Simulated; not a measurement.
Run report: CsI, single-point calculation

CsI (Pm-3m, 2 atoms in the cell), computed with DFT, PBEsol, all-electron LAPW, Dirac equation with spin-orbit coupling; levels at fixed fractional wave vectors of a strained or displaced cell.

The structure derives from an entry of the Crystallography Open Database. It belongs to a series of runs on one base structure; here: under 2 GPa.

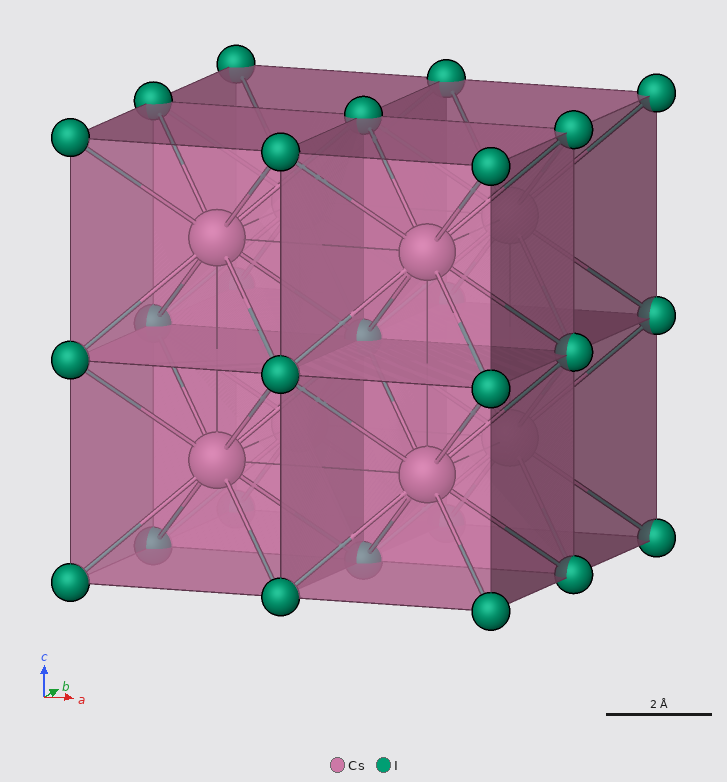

*The structure as given in the input (polyhedral view of the cell of the calculation, seen slightly off an axis; polyhedra are completed across the faces of the cell).*

The input
```yaml
crystal:
  lattice:
    - [4.33737112104, 0.0, 0.0]
    - [0.0, 4.33737112104, 0.0]
    - [0.0, 0.0, 4.33737112104]
  atoms:
    - { symbol: Cs, position: [0.0, 0.0, 0.0] }
    - { symbol: I, position: [0.5, 0.5, 0.5] }
kpoints:
  mp_grid: { grid: [6, 6, 6] }
scf:
  occupations: { method: fixed }
  convergence: { dr2_threshold: 1.0e-10 }
hamiltonian:
  xc: pbesol
  pseudopotentials: { kind: all_electron, lapw: { basis_error: 0.0005 } }
magnetization:
  noncollinear: true
  spin_orbit: true
output:
  forces: true
  stress: true
  eigenstates:
    kpoints:
      - [0.0, 0.0, 0.0]
      - [0.0, 0.5, 0.5]
      - [0.5, 0.0, 0.5]
      - [0.5, 0.5, 0.0]
      - [-0.5, -0.5, -0.5]
      - [0.0, -0.5, 0.0]
      - [0.0, 0.0, -0.5]
      - [-0.5, 0.0, 0.0]
  eigenvalues: true
```

Command:
```bash
dft run input.yaml --threads 1 --pin off --max-ram 3072MiB --backend cpu --events-out ev --progress --plain --runs-dir out
```

Output
```
LAPW: plane waves up to 5.417 Å⁻¹, error target 5.0e-4 eV per atom; Dirac's equation on spinors; I in spheres of 1.879 Å, 25 of its electrons in bands; Cs in spheres of 1.877 Å, 27 of its electrons in bands (how accurate: hamiltonian.pseudopotentials.lapw.basis_error, Limitations)
Engine: dft, x86_64-unknown-linux-gnu
Pseudopotentials: kind: all_electron
Pseudopotential: Cs, LAPW, valence charge 27, lapw/all_electron/dirac/gaussian/Cs, Dirac's equation, gaussian nucleus
Pseudopotential: I, LAPW, valence charge 25, lapw/all_electron/dirac/gaussian/I, Dirac's equation, gaussian nucleus
Functional definition: PBEsol
  exchange = pbesol_x
  correlation = pbesol_c
davidson cushion auto → on  (no smearing: the cushion is to keep the highest requested band from converging to the state above it; pin scf.eigensolver.cushion to override)
non-collinear run that drives no moment, with spin-orbit: no starting moment large enough to seed its density (crystal.atoms[].spin), no starting occupations that ask for one, no magnetisation constraint and no magnetic field, so the semilocal B_xc is pinned to zero
Crystal: 2 atoms, lattice volume = 81.598 Å³
Basis set: ecut = 111.784829935165 eV, 203 PW (Γ), exchange–correlation at level 2
Bands: 64, of which v1, the nominal top of the filled ones, is band 52 counted from 1 (51 counted from 0)
Symmetry: 48 space group operations + 48 with time reversal
Magnetic group: BNS 221.93 (UNI 1595), of the structure as read, at distance tolerance 4.3e-5 Å
k-points: 20 of 216
Non-local potential: Cs, projectors of the file, none
Non-local potential: I, projectors of the file, none
Initial density: superposition of atomic densities (chi_scale 0.1, normalization cell, long waves kept (reshape's long-wave potential 0.00 eV rms))
Initial wavefunctions: plane waves of lowest kinetic energy (no species holds an atomic orbital)
Functional: x = pbesol(κ = 0.804, μ = 0.12345679012345678), c = pbesol(β = 0.046)
iter 1 solved again at ethr=3.60e-4 eV; its pass at ethr=1.00e-1 eV (dr2=1.87e-1 eV) is discarded
SCF iter   1: F=—  HF=-405528.002928 eV  |F-HF|=—  |Δ(HF+E_count)|=         —  Δρ=8.38e-3  dr2=1.87e-1  dr2_m=0.00e0 (ungated)  ethr=3.60e-4  |M|=0.00e0 ∫|m|=0.00e0 μB  β_m=0.30  ⟨swp⟩=3.0  Hψ=7869  notcnv=0
preconditioner: auto → Resta (q_TF=auto, 2.531 Å⁻¹)  ε∞=2.7  [insulator: Δε(μ)=3.882 eV  Ē_g=11.824 eV  n_scr=26 (ndim 8)  ℏωp=15.4 eV  f_vac=0.027  ε∞_Penn≈2.7]
spin=Noncollinear: Resta preconditioning applied to the charge; magnetization (m_x, m_y, m_z) channels mix plain (no charge-response kernel on spin).
SCF iter   2: F=—  HF=-405527.933767 eV  |F-HF|=—  |Δ(HF+E_count)|=   6.92e-2  Δρ=6.03e-3  dr2=1.00e-1  dr2_m=0.00e0 (ungated)  ethr=3.60e-4  |M|=0.00e0 ∫|m|=0.00e0 μB  β_m=0.50  ⟨swp⟩=2.0  Hψ=4347  notcnv=0
SCF iter   3: F=—  HF=-405527.898620 eV  |F-HF|=—  |Δ(HF+E_count)|=   3.51e-2  Δρ=2.37e-3  dr2=1.65e-2  dr2_m=0.00e0 (ungated)  ethr=1.93e-4  |M|=0.00e0 ∫|m|=0.00e0 μB  β_m=0.72  ⟨swp⟩=2.6  Hψ=4279  notcnv=0
iter 4 solved again at ethr=9.53e-7 eV; its pass at ethr=3.17e-5 eV (dr2=4.96e-4 eV) is discarded
SCF iter   4: F=—  HF=-405527.900666 eV  |F-HF|=—  |Δ(HF+E_count)|=   2.05e-3  Δρ=4.51e-4  dr2=4.96e-4  dr2_m=0.00e0 (ungated)  ethr=9.53e-7  |M|=0.00e0 ∫|m|=0.00e0 μB  β_m=0.72  ⟨swp⟩=2.1  Hψ=7380  notcnv=0
SCF iter   5: F=—  HF=-405527.900701 eV  |F-HF|=—  |Δ(HF+E_count)|=   3.51e-5  Δρ=1.09e-4  dr2=1.08e-5  dr2_m=0.00e0 (ungated)  ethr=9.53e-7  |M|=0.00e0 ∫|m|=0.00e0 μB  β_m=0.75  ⟨swp⟩=3.2  Hψ=4634  notcnv=0
SCF iter   6: F=—  HF=-405527.900714 eV  |F-HF|=—  |Δ(HF+E_count)|=   1.24e-5  Δρ=4.03e-5  dr2=1.25e-6  dr2_m=0.00e0 (ungated)  ethr=2.08e-8  |M|=0.00e0 ∫|m|=0.00e0 μB  β_m=0.70  ⟨swp⟩=3.5  Hψ=4786  notcnv=0
SCF iter   7: F=—  HF=-405527.900714 eV  |F-HF|=—  |Δ(HF+E_count)|=   1.69e-9  Δρ=1.79e-5  dr2=2.91e-7  dr2_m=0.00e0 (ungated)  ethr=2.40e-9  |M|=0.00e0 ∫|m|=0.00e0 μB  β_m=0.85  ⟨swp⟩=3.0  Hψ=4590  notcnv=0
SCF iter   8: F=—  HF=-405527.900714 eV  |F-HF|=—  |Δ(HF+E_count)|=   3.96e-7  Δρ=3.64e-6  dr2=1.96e-8  dr2_m=0.00e0 (ungated)  ethr=5.61e-10  |M|=0.00e0 ∫|m|=0.00e0 μB  β_m=0.92  ⟨swp⟩=3.1  Hψ=4758  notcnv=0
SCF iter   9: F=—  HF=-405527.900714 eV  |F-HF|=—  |Δ(HF+E_count)|=   1.48e-8  Δρ=6.18e-7  dr2=6.32e-10  dr2_m=0.00e0 (ungated)  ethr=3.76e-11  |M|=0.00e0 ∫|m|=0.00e0 μB  β_m=0.96  ⟨swp⟩=3.0  Hψ=4725  notcnv=0
SCF iter  10: F=-405527.900714 eV  HF=-405527.900714 eV  |F-HF|=5.82e-11  |Δ(HF+E_count)|=  1.16e-10  Δρ=9.34e-8  dr2=1.37e-11  dr2_m=0.00e0 (ungated)  ethr=1.03e-11 (applied; sched 1.22e-12)  |M|=0.00e0 ∫|m|=0.00e0 μB  ⟨swp⟩=3.0  Hψ=4450  notcnv=0
SCF 1 converged in 10 iterations: F = -405527.900714 eV  dr2 = 1.37e-11
```

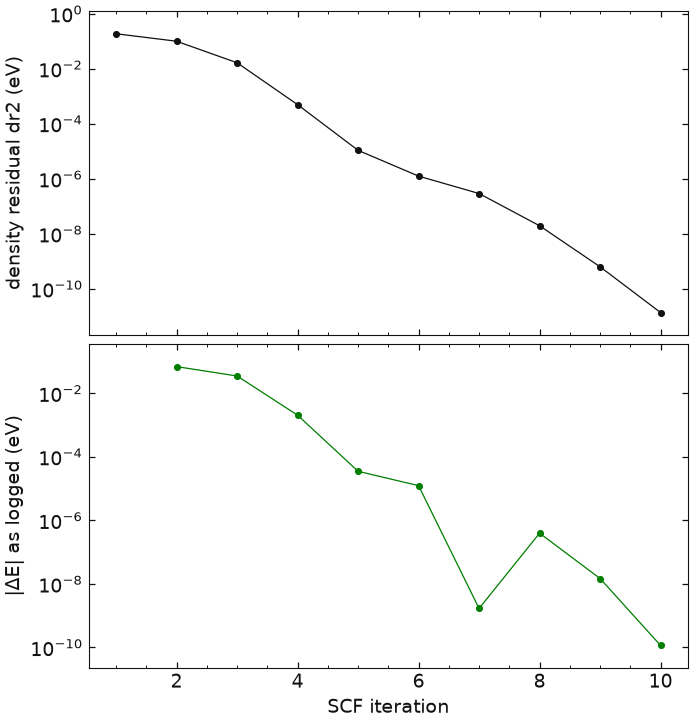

*Convergence of the self-consistent field: density residual dr2 and size of the energy change against the SCF iteration.*

The residual falls at every step.

```
NSCF: frozen V_eff on 8 k-points
SCF converged after 10 iterations
Magnetization: |M| = 0.0000 μB,  M = (+0.0000, +0.0000, +0.0000) μB
Absolute magnetization: 0.0000 μB (∫|m|)
  site 0: m = (+0.0000, +0.0000, +0.0000) μB, |m| = 0.0000 μB  (R = 1.88 Å)
  site 1: m = (+0.0000, +0.0000, +0.0000) μB, |m| = 0.0000 μB  (R = 1.88 Å)
Free energy (F): -405527.900714 eV
Harris-Foulkes:  -405527.900714 eV  (|F-HF|=5.82e-11)
Internal energy: -405527.900714 eV  (E = F + TS)
E sigma→0 (E₀):  -405527.900714 eV
Fermi energy:    8.045333 eV
--- Per-component energies (eV) ---
  E_band       = -3229.695544
  E_kinetic    = 430827.799623
  E_xc         = -10023.069962
  E_electrostatic = -826332.630375  (all electrons and nuclei)
  E_smearing   = -0.000000  (= −TS)
  E_closure    = 0.000000  (closes the sum)
  E_atoms      = -405522.171014  (free atoms, spherical and without spin; not in F)
  Σ components = -405527.900714   (vs F -405527.900714, Δ=0.00e0)
  Basis errors (estimates in eV, not in F): energy 2.2e-4 per atom: plane waves 1.9e-4 (1.4e-4 summed), levels above the bands 0.0e0, relativity 3.1e-8, radial functions 2.3e-5, core shells 1.3e-12; eigenvalues (radial functions only) 8.1e-6; not estimated: angular momenta, meshes, grids; target (lapw.basis_error) 5.0e-4; muffin-tin radii I 1.879 Å, Cs 1.877 Å
--- Forces (eV/Å), atoms counted from 1 ---
  atom   1  Cs     0.00000000     0.00000000     0.00000000
  atom   2  I     -0.00000000     0.00000000     0.00000000
  max |Σ_I F_I| component: 1.56e-26 eV/Å
--- Stress (GPa, compression-positive) ---
        2.007972       0.000000       0.000000
        0.000000       2.007972       0.000000
        0.000000       0.000000       2.007972
  P = ⅓ Tr σ = 2.0080 GPa (20.080 kbar)
--- Band table (eV; the first three rows and the last of 20) ---
  k-point 0: bands = ["-205.3026", "-205.3026", "-165.1773", "-165.1773", "-155.6249", "-155.6249", "-141.8255", "-141.8255", "-141.8255", "-141.8255", "-119.9295", "-119.9295", "-108.9573", "-108.9573", "-108.9573", "-108.9573", "-61.0250", "-61.0250", "-61.0250", "-61.0250", "-58.7374", "-58.7374", "-58.7374", "-58.7374", "-58.7359", "-58.7359", "-36.2389", "-36.2389", "-36.2389", "-36.2389", "-34.5251", "-34.5251", "-34.5237", "-34.5237", "-34.5237", "-34.5237", "-12.4439", "-12.4439", "-3.2171", "-3.2171", "-0.2640", "-0.2640", "1.3723", "1.3723", "1.3723", "1.3723", "6.9052", "6.9052", "8.0453", "8.0453", "8.0453", "8.0453", "11.5212", "11.5212", "11.5212", "11.5212", "12.0212", "12.0212", "15.7888", "15.7888", "15.7888", "15.7888", "15.8759", "15.8759"]
  k-point 1: bands = ["-205.3026", "-205.3026", "-165.1773", "-165.1773", "-155.6249", "-155.6249", "-141.8255", "-141.8255", "-141.8255", "-141.8255", "-119.9295", "-119.9295", "-108.9573", "-108.9573", "-108.9573", "-108.9573", "-61.0250", "-61.0250", "-61.0250", "-61.0250", "-58.7374", "-58.7374", "-58.7374", "-58.7374", "-58.7359", "-58.7359", "-36.2389", "-36.2389", "-36.2389", "-36.2389", "-34.5251", "-34.5251", "-34.5237", "-34.5237", "-34.5237", "-34.5237", "-12.4311", "-12.4311", "-3.2347", "-3.2347", "-0.2556", "-0.2556", "1.3424", "1.3424", "1.4061", "1.4061", "6.6341", "6.6341", "7.6103", "7.6103", "7.9596", "7.9596", "11.7091", "11.7091", "12.1994", "12.1994", "12.8181", "12.8181", "15.6533", "15.6533", "15.7253", "15.7253", "15.9669", "15.9669"]
  k-point 2: bands = ["-205.3026", "-205.3026", "-165.1773", "-165.1773", "-155.6249", "-155.6249", "-141.8255", "-141.8255", "-141.8255", "-141.8255", "-119.9295", "-119.9295", "-108.9573", "-108.9573", "-108.9573", "-108.9573", "-61.0250", "-61.0250", "-61.0250", "-61.0250", "-58.7374", "-58.7374", "-58.7374", "-58.7374", "-58.7359", "-58.7359", "-36.2389", "-36.2389", "-36.2389", "-36.2389", "-34.5252", "-34.5252", "-34.5238", "-34.5238", "-34.5236", "-34.5236", "-12.4051", "-12.4051", "-3.2761", "-3.2761", "-0.2318", "-0.2318", "1.3090", "1.3090", "1.4758", "1.4758", "5.9484", "5.9484", "7.2341", "7.2341", "7.7829", "7.7829", "12.2375", "12.2375", "13.7132", "13.7132", "14.2881", "14.2881", "15.0766", "15.0766", "15.6973", "15.6973", "15.8289", "15.8289"]
  k-point 19: bands = ["-205.3026", "-205.3026", "-165.1773", "-165.1773", "-155.6249", "-155.6249", "-141.8255", "-141.8255", "-141.8255", "-141.8255", "-119.9295", "-119.9295", "-108.9573", "-108.9573", "-108.9573", "-108.9573", "-61.0250", "-61.0250", "-61.0250", "-61.0250", "-58.7374", "-58.7374", "-58.7374", "-58.7374", "-58.7360", "-58.7360", "-36.2388", "-36.2388", "-36.2388", "-36.2388", "-34.5253", "-34.5253", "-34.5234", "-34.5234", "-34.5234", "-34.5234", "-12.3072", "-12.3072", "-2.8042", "-2.8042", "-0.5853", "-0.5853", "0.9526", "0.9526", "0.9526", "0.9526", "5.4448", "5.4448", "6.1914", "6.1914", "6.1914", "6.1914", "14.9626", "14.9626", "15.5233", "15.5233", "15.5233", "15.5233", "15.9910", "15.9910", "16.4946", "16.4946", "16.4946", "16.4946"]
```

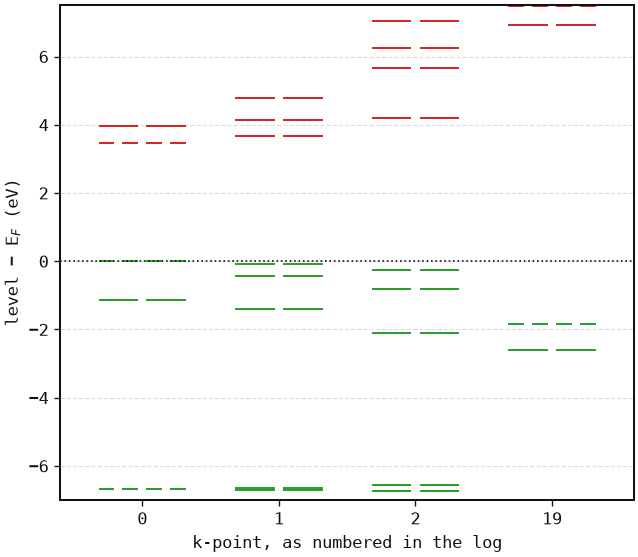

*Kohn–Sham levels near the Fermi level (dotted) at the few k-points that the log prints; levels within 0.02 eV of each other stand side by side.*

Among these points the highest filled and lowest empty levels are 3.48 eV apart, which is the gap on the mesh.

Results in brief

```csv
quantity,value
outcome,converged
space group (tolerance 0.01 Å),Pm-3m (221)
electrons in bands (core shells apart),52
free energy,−405527.9007 eV
Fermi energy,8.045 eV
gap on the k-point mesh,3.48 eV
net moment of the cell,0.00 μB
integrated absolute moment,0.00 μB
pressure,2.01 GPa
largest force (length of the vector),under 0.001 eV/Å
hardware,"1 thread of Intel Xeon (Granite Rapids), 64 GiB of memory available, shared host"
wall time,33 s
peak memory,0.45 GiB
```
